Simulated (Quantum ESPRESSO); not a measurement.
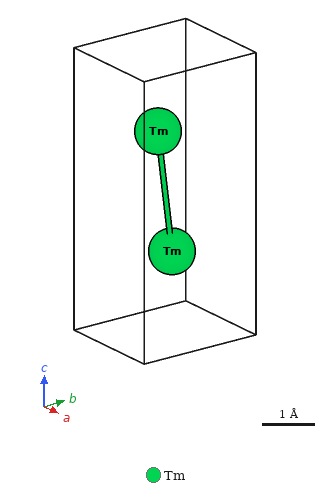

Fig. 1: The structure (ball-and-stick view of the cell of the calculation, seen slightly off an axis).

# Run report: Tm, relaxation of cell and atoms (part 1 of 2)

The run: relaxation of cell and atoms of Tm (2 atoms in the cell). Method and program: Kohn-Sham DFT of a periodic cell, AM05, SSSP 1.3 efficiency PBE (Quantum ESPRESSO 7.5).

The structure derives from an entry of the Crystallography Open Database. The run did not end well.

Input file
```
&CONTROL
  calculation = 'vc-relax'
  prefix = 'pwscf'
  outdir = './tmp'
  pseudo_dir = './pseudo'
  tprnfor = .true.
  tstress = .true.
  disk_io = 'low'
  nstep = 40
  forc_conv_thr = 0.0004
  etot_conv_thr = 1d-05
/
&SYSTEM
  ibrav = 0
  nat = 2
  ntyp = 1
  ecutwfc = 55
  ecutrho = 440
  nbnd = 35
  input_dft = 'XC-000I-000I-120L-135L-000I-000I'
  occupations = 'smearing'
  smearing = 'fd'
  degauss = 0.00367493
  nspin = 2
  starting_magnetization(1) = 0.087
/
&ELECTRONS
  conv_thr = 4d-10
  electron_maxstep = 120
  mixing_beta = 0.3
/
&IONS
  ion_dynamics = 'bfgs'
/
&CELL
  cell_dynamics = 'bfgs'
  press = 0
  press_conv_thr = 0.3
/
ATOMIC_SPECIES
Tm   168.9342 Tm.paw.z_23.atompaw.wentzcovitch.v1.2.upf
CELL_PARAMETERS bohr
   6.6849061659    0.0000000000    0.0000000000
  -3.3424530829    5.7892985616    0.0000000000
   0.0000000000    0.0000000000   10.4966727318
ATOMIC_POSITIONS bohr
Tm     3.3424530833    1.9297661870    7.8725045489
Tm    -0.0000000003    3.8595323746    2.6241681830
K_POINTS automatic
6 6 4 0 0 0
```

Command:
```bash
OMP_NUM_THREADS=1 pw.x -in pw.in > pw.out
```

What the program printed
```
This program is part of the open-source Quantum ESPRESSO suite
     for quantum simulation of materials; please cite
         "P. Giannozzi et al., J. Phys.:Condens. Matter 21 395502 (2009);
         "P. Giannozzi et al., J. Phys.:Condens. Matter 29 465901 (2017);
         "P. Giannozzi et al., J. Chem. Phys. 152 154105 (2020);
          URL
     in publications or presentations arising from this work. More details at

     file Tm.paw.z_23.atompaw.wentzcovitch.v1.2.upf: wavefunction(s)  6S 0P 5D 0D 4F 0F renormalized

     IMPORTANT: XC functional enforced from input :
     Exchange-correlation= XC-000I-000I-120L-135L-000I-000I
                           (   0   0 120 135   0   0   0)
     Any further DFT definition will be discarded
     Please, verify this is what you really want

     Message from routine setup:
     using ibrav=0 with symmetry is DISCOURAGED, use correct ibrav instead

     G-vector sticks info
     --------------------
     sticks:   dense  smooth     PW     G-vecs:    dense   smooth      PW
     Sum        1369     673    199                63383    22405    3681

     Using Slab Decomposition

     bravais-lattice index     =            0
     lattice parameter (alat)  =       6.6849  a.u.
     unit-cell volume          =     406.2309 (a.u.)^3
     number of atoms/cell      =            2
     number of atomic types    =            1
     number of electrons       =        46.00
     number of Kohn-Sham states=           35
     kinetic-energy cutoff     =      55.0000  Ry
     charge density cutoff     =     440.0000  Ry
     scf convergence threshold =      4.0E-10
     mixing beta               =       0.3000
     number of iterations used =            8  plain     mixing
     energy convergence thresh.=      1.0E-05
     force convergence thresh. =      4.0E-04
     press convergence thresh. =      3.0E-01
     Exchange-correlation= XC-000I-000I-120L-135L-000I-000I
                           (   0   0 120 135   0   0   0)
     nstep                     =           40

     celldm(1)=   6.684906  celldm(2)=   0.000000  celldm(3)=   0.000000
     celldm(4)=   0.000000  celldm(5)=   0.000000  celldm(6)=   0.000000

     crystal axes: (cart. coord. in units of alat)
               a(1) = (   1.000000   0.000000   0.000000 )
               a(2) = (  -0.500000   0.866025   0.000000 )
               a(3) = (   0.000000   0.000000   1.570205 )

     reciprocal axes: (cart. coord. in units 2 pi/alat)
               b(1) = (  1.000000  0.577350 -0.000000 )
               b(2) = (  0.000000  1.154701  0.000000 )
               b(3) = (  0.000000 -0.000000  0.636860 )

     PseudoPot. # 1 for Tm read from file:
     Tm.paw.z_23.atompaw.wentzcovitch.v1.2.upf
     Pseudo is Projector augmented-wave + core cor, Zval = 23.0
     Generated using ATOMPAW code
     Shape of augmentation charge: BESSEL
     Using radial grid of 1116 points,  8 beta functions with:
                l(1) =   0
                l(2) =   0
                l(3) =   1
                l(4) =   1
                l(5) =   2
                l(6) =   2
                l(7) =   3
                l(8) =   3
     Q(r) pseudized with 0 coefficients

     atomic species   valence    mass     pseudopotential
     Tm               23.00   168.93420     Tm( 1.00)

     Starting magnetic structure
     atomic species   magnetization
     Tm              0.087

     24 Sym. Ops., with inversion, found (12 have fractional translation)

   Cartesian axes

     site n.     atom                  positions (alat units)
         1        Tm     tau(   1) = (   0.5000000   0.2886751   1.1776537  )
         2        Tm     tau(   2) = (  -0.0000000   0.5773503   0.3925512  )

     number of k points=    21  Fermi-Dirac smearing, width (Ry)=  0.0037
                       cart. coord. in units 2pi/alat
        k(    1) = (   0.0000000   0.0000000   0.0000000), wk =   0.0069444
        k(    2) = (   0.0000000   0.0000000   0.1592149), wk =   0.0138889
        k(    3) = (   0.0000000   0.0000000  -0.3184298), wk =   0.0069444
        k(    4) = (   0.0000000   0.1924501   0.0000000), wk =   0.0416667
        k(    5) = (   0.0000000   0.1924501   0.1592149), wk =   0.0833333
        k(    6) = (   0.0000000   0.1924501  -0.3184298), wk =   0.0416667
        k(    7) = (   0.0000000   0.3849002   0.0000000), wk =   0.0416667
        k(    8) = (   0.0000000   0.3849002   0.1592149), wk =   0.0833333
        k(    9) = (   0.0000000   0.3849002  -0.3184298), wk =   0.0416667
        k(   10) = (   0.0000000  -0.5773503   0.0000000), wk =   0.0208333
        k(   11) = (   0.0000000  -0.5773503   0.1592149), wk =   0.0416667
        k(   12) = (   0.0000000  -0.5773503  -0.3184298), wk =   0.0208333
        k(   13) = (   0.1666667   0.2886751   0.0000000), wk =   0.0416667
        k(   14) = (   0.1666667   0.2886751   0.1592149), wk =   0.0833333
        k(   15) = (   0.1666667   0.2886751  -0.3184298), wk =   0.0416667
        k(   16) = (   0.1666667   0.4811252   0.0000000), wk =   0.0833333
        k(   17) = (   0.1666667   0.4811252   0.1592149), wk =   0.1666667
        k(   18) = (   0.1666667   0.4811252  -0.3184298), wk =   0.0833333
        k(   19) = (   0.3333333   0.5773503   0.0000000), wk =   0.0138889
        k(   20) = (   0.3333333   0.5773503   0.1592149), wk =   0.0277778
        k(   21) = (   0.3333333   0.5773503  -0.3184298), wk =   0.0138889

     Dense  grid:    63383 G-vectors     FFT dimensions: (  45,  45,  72)

     Smooth grid:    22405 G-vectors     FFT dimensions: (  32,  32,  50)

     WARNING: libxc functional with ID  120 depends
      on external parameters: check the user_guide of
      QE if you need to modify them or to check their
      default values.

     WARNING: libxc functional with ID  135 depends
      on external parameters: check the user_guide of
      QE if you need to modify them or to check their
      default values.
     Generating pointlists ...
     new r_m :   0.4020 (alat units)  2.6873 (a.u.) for type    1

     Initial potential from superposition of free atoms

     starting charge      45.9913, renormalised to      46.0000
     Starting wfcs are   64 randomized atomic wfcs

     Self-consistent Calculation

     iteration #  1     ecut=    55.00 Ry     beta= 0.30
     Davidson diagonalization with overlap
     ethr =  1.00E-02,  avg # of iterations =  5.6

     total energy              =   -1858.57180590 Ry
     estimated scf accuracy    <       2.94011315 Ry

     total magnetization       =     0.29 Bohr mag/cell
     absolute magnetization    =     0.29 Bohr mag/cell

     iteration #  2     ecut=    55.00 Ry     beta= 0.30
     Davidson diagonalization with overlap
     ethr =  6.39E-03,  avg # of iterations =  3.5

     total energy              =   -1856.16053896 Ry
     estimated scf accuracy    <      46.74600322 Ry

     total magnetization       =     7.95 Bohr mag/cell
     absolute magnetization    =     7.96 Bohr mag/cell

     iteration #  3     ecut=    55.00 Ry     beta= 0.30
     Davidson diagonalization with overlap
     ethr =  6.39E-03,  avg # of iterations =  2.4

     total energy              =   -1860.38089054 Ry
     estimated scf accuracy    <       0.62618278 Ry

     total magnetization       =     1.20 Bohr mag/cell
     absolute magnetization    =     1.20 Bohr mag/cell

     iteration #  4     ecut=    55.00 Ry     beta= 0.30
     Davidson diagonalization with overlap
     ethr =  1.36E-03,  avg # of iterations =  1.0

     total energy              =   -1860.45962827 Ry
     estimated scf accuracy    <       0.27110113 Ry

     total magnetization       =     3.41 Bohr mag/cell
     absolute magnetization    =     3.41 Bohr mag/cell

     iteration #  5     ecut=    55.00 Ry     beta= 0.30
     Davidson diagonalization with overlap
     ethr =  5.89E-04,  avg # of iterations =  1.1

     total energy              =   -1860.47237603 Ry
     estimated scf accuracy    <       0.00537163 Ry

     total magnetization       =     2.52 Bohr mag/cell
     absolute magnetization    =     2.54 Bohr mag/cell

     iteration #  6     ecut=    55.00 Ry     beta= 0.30
     Davidson diagonalization with overlap
     ethr =  1.17E-05,  avg # of iterations =  4.6

     total energy              =   -1860.47416218 Ry
     estimated scf accuracy    <       0.07570113 Ry

     total magnetization       =     2.07 Bohr mag/cell
     absolute magnetization    =     2.07 Bohr mag/cell

     iteration #  7     ecut=    55.00 Ry     beta= 0.30
     Davidson diagonalization with overlap
     ethr =  1.17E-05,  avg # of iterations =  1.5

     total energy              =   -1860.47806257 Ry
     estimated scf accuracy    <       0.00771951 Ry

     total magnetization       =     2.31 Bohr mag/cell
     absolute magnetization    =     2.39 Bohr mag/cell

     iteration #  8     ecut=    55.00 Ry     beta= 0.30
     Davidson diagonalization with overlap
     ethr =  1.17E-05,  avg # of iterations =  1.0

     total energy              =   -1860.47738422 Ry
     estimated scf accuracy    <       0.00783011 Ry

     total magnetization       =     2.26 Bohr mag/cell
     absolute magnetization    =     2.46 Bohr mag/cell

     iteration #  9     ecut=    55.00 Ry     beta= 0.30
     Davidson diagonalization with overlap
     ethr =  1.17E-05,  avg # of iterations =  1.0

     total energy              =   -1860.47822518 Ry
     estimated scf accuracy    <       0.00101585 Ry

     total magnetization       =     2.34 Bohr mag/cell
     absolute magnetization    =     2.74 Bohr mag/cell

     iteration # 10     ecut=    55.00 Ry     beta= 0.30
     Davidson diagonalization with overlap
     ethr =  2.21E-06,  avg # of iterations =  1.5

     total energy              =   -1860.47846117 Ry
     estimated scf accuracy    <       0.00176262 Ry

     total magnetization       =     2.22 Bohr mag/cell
     absolute magnetization    =     2.63 Bohr mag/cell

[... 206 further cycles ...]
     iteration # 22     ecut=    55.00 Ry     beta= 0.30
     Davidson diagonalization with overlap
     ethr =  4.93E-11,  avg # of iterations =  1.5

     total energy              =   -1860.47961131 Ry
     estimated scf accuracy    <       0.00000019 Ry

     total magnetization       =     2.19 Bohr mag/cell
     absolute magnetization    =     2.81 Bohr mag/cell

     iteration # 23     ecut=    55.00 Ry     beta= 0.30
     Davidson diagonalization with overlap
     ethr =  4.93E-11,  avg # of iterations =  1.6

     total energy              =   -1860.47961132 Ry
     estimated scf accuracy    <          6.4E-10 Ry

     total magnetization       =     2.19 Bohr mag/cell
     absolute magnetization    =     2.81 Bohr mag/cell

     iteration # 24     ecut=    55.00 Ry     beta= 0.30
     Davidson diagonalization with overlap
     ethr =  1.39E-12,  avg # of iterations =  3.2

     total energy              =   -1860.47961132 Ry
     estimated scf accuracy    <       0.00000001 Ry

     total magnetization       =     2.19 Bohr mag/cell
     absolute magnetization    =     2.81 Bohr mag/cell

     iteration # 25     ecut=    55.00 Ry     beta= 0.30
     Davidson diagonalization with overlap
     ethr =  1.39E-12,  avg # of iterations =  2.2

     total energy              =   -1860.47961132 Ry
     estimated scf accuracy    <          2.4E-09 Ry

     total magnetization       =     2.19 Bohr mag/cell
     absolute magnetization    =     2.81 Bohr mag/cell

     iteration # 26     ecut=    55.00 Ry     beta= 0.30
     Davidson diagonalization with overlap
     ethr =  1.39E-12,  avg # of iterations =  3.0

     total energy              =   -1860.47961132 Ry
     estimated scf accuracy    <       0.00000003 Ry

     total magnetization       =     2.19 Bohr mag/cell
     absolute magnetization    =     2.81 Bohr mag/cell

     iteration # 27     ecut=    55.00 Ry     beta= 0.30
     Davidson diagonalization with overlap
     ethr =  1.39E-12,  avg # of iterations =  2.6

     total energy              =   -1860.47961132 Ry
     estimated scf accuracy    <          6.2E-10 Ry

     total magnetization       =     2.19 Bohr mag/cell
     absolute magnetization    =     2.81 Bohr mag/cell

     iteration # 28     ecut=    55.00 Ry     beta= 0.30
     Davidson diagonalization with overlap
     ethr =  1.35E-12,  avg # of iterations =  1.0

     total energy              =   -1860.47961132 Ry
     estimated scf accuracy    <          8.9E-10 Ry

     total magnetization       =     2.19 Bohr mag/cell
     absolute magnetization    =     2.81 Bohr mag/cell

     iteration # 29     ecut=    55.00 Ry     beta= 0.30
     Davidson diagonalization with overlap
     ethr =  1.35E-12,  avg # of iterations =  1.0

     Magnetic moment per site  (integrated on atomic sphere of radius R)
     atom   1 (R=0.402)  charge= 21.5881  magn=  1.1901
     atom   2 (R=0.402)  charge= 21.5881  magn=  1.1901

     End of self-consistent calculation

 ------ SPIN UP ------------

          k = 0.0000 0.0000 0.0000 (  2803 PWs)   bands (ev):

   -37.5766 -37.5381 -11.0392 -10.5394 -10.5394 -10.4602 -10.4602 -10.4521
     7.7719  11.1200  11.6868  11.7131  11.7330  11.8010  11.8316  11.8316
    11.8619  11.8619  11.9752  11.9752  12.0431  12.0431  12.0858  12.0909
    14.0111  15.8630  15.8630  15.9209  16.5492  16.5492  17.3309  17.3309
    19.4655  19.4655  21.4979

          k =-0.0000 0.0000 0.1543 (  2779 PWs)   bands (ev):

   -37.5709 -37.5437 -10.9577 -10.5429 -10.5279 -10.5279 -10.4719 -10.4719
     8.1970  10.5864  11.6761  11.6935  11.7353  11.7943  11.8309  11.8309
    11.8515  11.8515  11.9938  11.9938  12.0443  12.0443  12.0865  12.0901
    14.0784  15.4950  15.7376  15.7376  16.2450  16.2450  17.9291  17.9291
    19.5409  19.5409  22.7875

          k = 0.0000-0.0000-0.3085 (  2784 PWs)   bands (ev):

   -37.5573 -37.5573 -10.7549 -10.7549 -10.5000 -10.5000 -10.5000 -10.5000
     9.3147   9.3147  11.6723  11.6723  11.7695  11.7695  11.8362  11.8362
    11.8362  11.8362  12.0283  12.0283  12.0283  12.0283  12.0883  12.0883
    14.6462  14.6462  15.8227  15.8227  15.8227  15.8227  19.0028  19.0028
    19.0028  19.0028  23.2082

          k =-0.0000 0.1928-0.0000 (  2799 PWs)   bands (ev):

   -37.5682 -37.5343 -10.9895 -10.6501 -10.5739 -10.5737 -10.4773 -10.4721
     8.4246  11.6101  11.7029  11.7197  11.7856  11.7952  11.8472  11.8483
    11.8653  11.8721  11.9676  12.0158  12.0236  12.0514  12.0720  12.0912
    13.6251  14.7708  15.7769  16.4738  16.5320  16.7191  16.7428  17.1975
    19.8851  20.4960  21.5060

          k =-0.0000 0.1928 0.1543 (  2790 PWs)   bands (ev):

   -37.5633 -37.5393 -10.9289 -10.6394 -10.6187 -10.5597 -10.5045 -10.4916
     8.8201  11.1503  11.6890  11.7062  11.7455  11.8001  11.8315  11.8466
    11.8524  11.8628  11.9856  12.0078  12.0219  12.0298  12.0503  12.0640
    13.7301  14.8891  15.4758  15.7994  16.2273  16.7322  17.6778  17.7109
    19.7203  19.9901  22.3891

          k =-0.0000 0.1928-0.3085 (  2780 PWs)   bands (ev):

   -37.5513 -37.5513 -10.7806 -10.7806 -10.5681 -10.5681 -10.5258 -10.5258
     9.8813   9.8813  11.6848  11.6848  11.7831  11.7831  11.8309  11.8309
    11.8498  11.8498  12.0098  12.0098  12.0203  12.0203  12.0514  12.0514
    14.4024  14.4024  15.3427  15.3427  16.3160  16.3160  18.8671  18.8671
    18.9536  18.9536  23.8255

          k =-0.0000 0.3856-0.0000 (  2790 PWs)   bands (ev):

   -37.5502 -37.5280 -10.8711 -10.8691 -10.7858 -10.6381 -10.5327 -10.5148
    10.0410  11.7298  11.7486  11.7775  11.7788  11.8594  11.8759  11.8781
    11.8897  11.9005  11.9539  11.9728  11.9805  11.9906  12.0724  12.7171
    12.9643  13.7908  15.2476  15.4385  15.9523  18.0976  18.3500  18.8693
    20.2723  20.7259  22.0674

          k =-0.0000 0.3856 0.1543 (  2791 PWs)   bands (ev):

   -37.5470 -37.5313 -10.9378 -10.8441 -10.7336 -10.6203 -10.5426 -10.5331
    10.2985  11.7021  11.7439  11.7734  11.8059  11.8360  11.8417  11.8655
    11.8769  11.8917  11.9666  11.9766  11.9832  11.9896  12.0547  12.1760
    13.2857  13.9282  14.9844  15.4103  16.2444  18.0207  18.2163  18.8345
    19.9340  20.5377  21.4272

          k =-0.0000 0.3856-0.3085 (  2804 PWs)   bands (ev):
```

The AM05 cell relaxation behind this (2 atoms in its input) was stopped at its time limit after 40 min of wall time on one thread of Arm Neoverse V1. The host was shared with other jobs.
